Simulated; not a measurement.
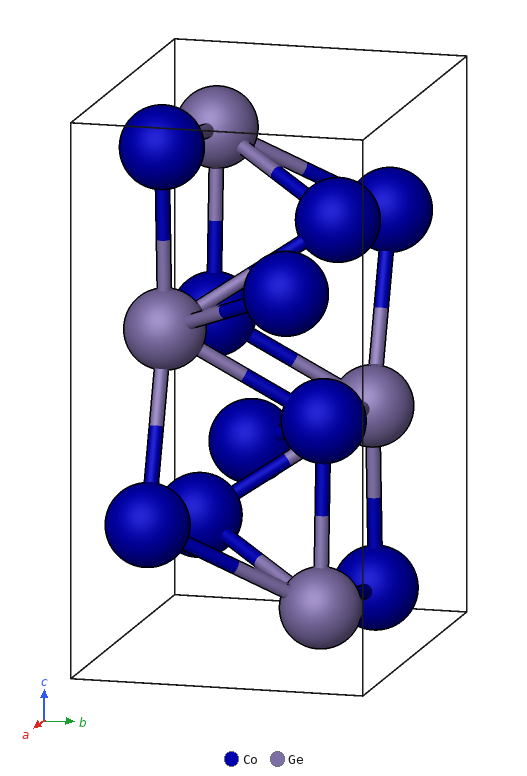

Structure drawing (ball-and-stick), viewed slightly off an axis. The wireframe shows the conventional unit cell. Cell: a = 5.04 Å, b = 3.83 Å, c = 7.22 Å, α = 90.00°, β = 90.00°, γ = 90.00°.

The starting point was a structure listed in the Materials Project. Earlier steps of the study, as a rule a relaxation of our own, may have changed the cell and positions, so they can lie some per cent off the listed ones. It went into a calculation with the program.

### Explain the picture.

The formula is Co$_{2}$Ge. Symmetry: Pnma (No. 62), primitive orthorhombic lattice. The cell has 12 atoms, namely 8 Co, 4 Ge. Ge is coordinated by ten Co at about 2.4 to 2.7 Å. Not all metal-metal contacts are counted. The bonds build a three-dimensional framework.

Computational set-up: DFT LDA, scalar-relativistic, plane waves, PAW, 420 eV cutoff, an 8×10×6 grid in reciprocal space, Gaussian smearing of 0.1 eV, collinear spins.

### Which atoms carry magnetic moments in this run, and how do they order?

The state reached is ferromagnetic. Sizes: Co 0.3 to 0.5 μB; net moment 3.2 μB in the run's cell of 12 atoms.

### How large a gap does the method give, if there is one?

A metal: bands cross the Fermi level.

### Is the structure in equilibrium?

No. The largest force is 0.13 eV/Å, on Co. The pressure is -15.9 GPa, so the cell would contract.

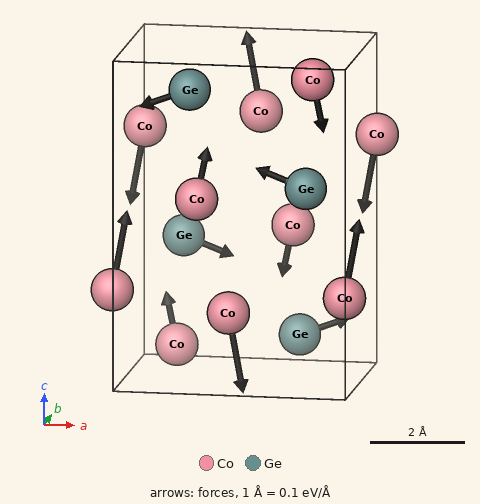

The forces as arrows. The run's cell of 12 atoms is drawn.

Time and hardware: the LDA single point behind this (12 atoms in its input) took 2.8 min of wall time on 4 threads of Intel Xeon 6975P-C (Granite Rapids), with a peak memory of 3.2 GiB. The command was `dft run input.yaml --threads 4 --pin off --max-ram 8192MiB --backend cpu --events-out ev --progress --plain --runs-dir out`. The host was shared, so the time is rough. The program was a development build.
